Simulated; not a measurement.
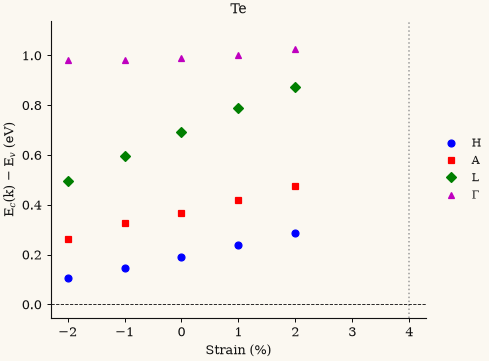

Lowest conduction level at each named k point, counted from the valence-band top at H. One run is left out (dotted line).

System: Te, space group P3_121 (No. 152), 3 atoms in the cell; unstrained, a = 4.454 Å, c = 5.924 Å (hexagonal axes). The cell is strained along x and y by the value listed, with the other lengths fixed. The atoms are relaxed in each cell. Level of theory: PBE, built-in PAW, no spin polarisation, no spin-orbit coupling, 6×6×4 k mesh, 420 eV cutoff, Fermi-Dirac smearing of 0.05 eV.

```csv
strain,H (eV),A (eV),L (eV),Γ (eV),gap on the mesh (eV)
−2 %,0.10,0.26,0.50,0.98,0.10
−1 %,0.15,0.33,0.60,0.98,0.15
0 %,0.19,0.37,0.69,0.99,0.19
+1 %,0.24,0.42,0.79,1.00,0.24
+2 %,0.29,0.48,0.88,1.02,0.29
```

### Fill in the row for +4 %.

Fits through the other points give 0.38 eV at H, 0.58 eV at A, 1.07 eV at L and 1.04 eV at Γ (straight lines). The run itself gives 0.39, 0.60, 1.03 and 1.08 eV, within 0.04 eV of the estimates.

LDA, GGA and most meta-GGA functionals understate gaps. Spin-orbit coupling is left out, which matters for Te.

Cost: 6 timed runs behind this (PBE relaxation; inputs of 3 atoms) took 7.8 to 9.5 s of wall time each (median 9 s), on 2 threads of Arm Neoverse V2. Launch command: `dft run input.yaml --threads 2 --pin off --max-ram 5632MiB --backend cpu --events-out ev --progress --plain --runs-dir out`. The hosts were shared, so the times are rough. The program was a development build.
